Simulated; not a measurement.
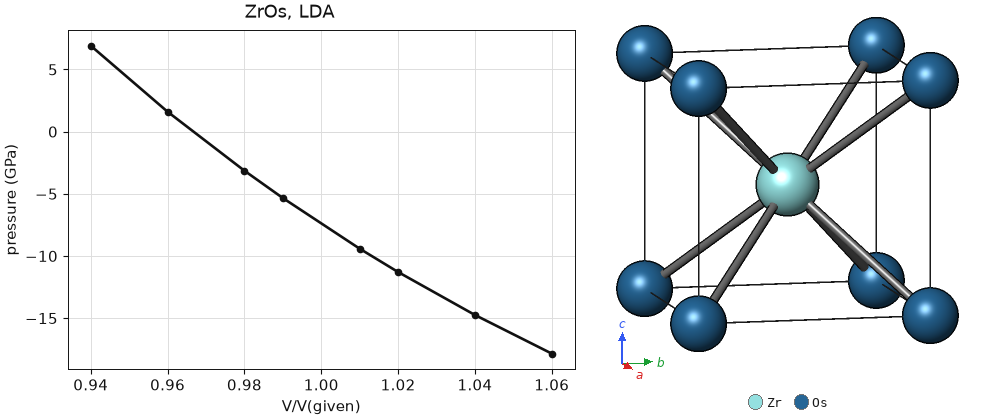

Pressure against V/V(given) for ZrOs, space group Pm-3m (No. 221). The conventional cell is drawn beside the plot.

V(given) is 17.37 Å³/atom.

The pressure falls from 6.9 GPa at V/V(given) 0.94 to −17.9 GPa at 1.06, and changes sign near 0.97. The volume at zero pressure from a fit of the pressures is 16.8 Å³/atom. The bulk modulus from that fit is 234 GPa.

Method: periodic Kohn-Sham DFT of a crystal at fixed atoms, scaled to the stated factor times the given cell; pressure positive in compression. Level: LDA.

```csv
setting,value
method,all-electron PAW
relativity,scalar
k mesh,13×13×13
occupations,Fermi–Dirac
smearing width,0.03 eV
nucleus,Gaussian
```

Cell as given: a = 3.263 Å, b = 3.263 Å, c = 3.263 Å, α = 90.00°, β = 90.00°, γ = 90.00°; 2 atoms.

Note: no spin-orbit coupling on heavy atoms.

One of the inputs:
```
crystal:
  lattice:
    - [3.2738406112, 0.0, 0.0]
    - [0.0, 3.2738406112, 0.0]
    - [0.0, 0.0, 3.2738406112]
  atoms:
    - { symbol: Zr, position: [0.5, 0.5, 0.5] }
    - { symbol: Os, position: [0.0, 0.0, 0.0] }
kpoints:
  mp_grid: { grid: [13, 13, 13] }
scf:
  occupations: { method: fermi_dirac, width: 0.03 }
hamiltonian:
  xc: lda
  pseudopotentials: { kind: all_electron, datasets: crystal }
output:
  forces: true
  stress: true
  eigenvalues: true
  efg: { contact_densities: true }
```

Run as:
```bash
dft run input.yaml --threads 1 --pin off --max-ram 3072MiB --backend cpu --events-out ev --progress --plain --runs-dir out
```

Run times: 8 timed runs behind this (inputs of 2 atoms) needed 18 to 20 s of wall time each (median 20 s), on one thread of Intel Xeon Platinum 8488C (Sapphire Rapids). The hosts were shared with other jobs. The program was a development build.
